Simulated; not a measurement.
System: TiOs.

Input

```
crystal:
  lattice:
    - [3.234, 0.0, 0.0]
    - [0.0, 3.234, 0.0]
    - [0.0, 0.0, 3.157]
  atoms:
    - { symbol: Ti, position: [0.5, 0.5, 0.5] }
    - { symbol: Os, position: [0.0, 0.0, 0.0] }
basis:
  ecutwfc: 500
kpoints:
  mp_grid: { grid: [16, 16, 16] }
hamiltonian:
  xc: r2scan
scf:
  occupations: { method: gaussian, width: 0.15 }
output:
  forces: true
  stress: true
  eigenvalues: true
  write_density: true
  write_potential: true
  elf: true
  volumetric_format: npy
```

Launched as:

```sh
dft run input.yaml --threads 1 --pin off --max-ram 2560MiB --backend cpu --events-out ev --progress --plain --runs-dir out
```

Below, planes, directions and counts refer to the conventional cell (a = 3.23 Å, b = 3.23 Å, c = 3.16 Å, α = 90.00°, β = 90.00°, γ = 90.00°).

Space group P4/mmm; changed on purpose from its base cell (strain +0.050 along x and y, +0.025 along z, atoms carried along); computed pressure about −25 GPa in this cell; computed without spin polarisation.

All numbers below come from DFT r2SCAN, scalar-relativistic, plane waves, PAW.

**What can the converged valence pseudo-density and electron localisation function tell about the bonding?**

Ti–Os (2.78 Å): the density is about 0.32 e/Å³ at the midpoint, with its minimum of 0.29 e/Å³ about 1.2 Å from Ti; the ELF is about 0.35 at the midpoint.
Ti–Ti (3.16 Å): ρ at the midpoint is about 0.16 e/Å³; the ELF is about 0.25 at the midpoint; no shared electron pair shows on this line.
Os–Os (3.16 Å): the density is about 0.27 e/Å³ at the midpoint; the ELF is about 0.45 at the midpoint.

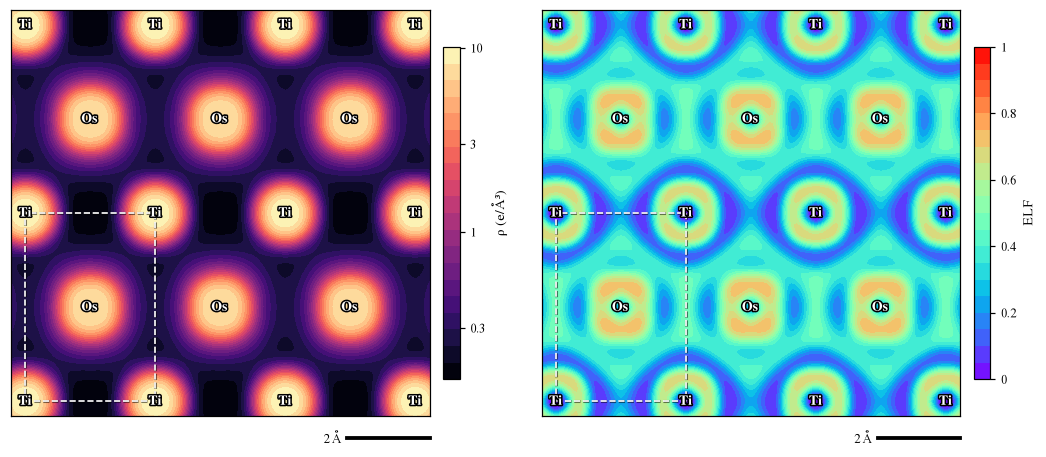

Computed valence pseudo-density and electron localisation function on the (11̄0) plane of the conventional cell, in this order. 

Timing: the r2SCAN single point behind this (2 atoms in its input) took 16 s (wall time) on one thread of virtual AMD Turin (Zen 5), with a peak memory of 0.62 GiB. The host was shared, and the program was a development build.
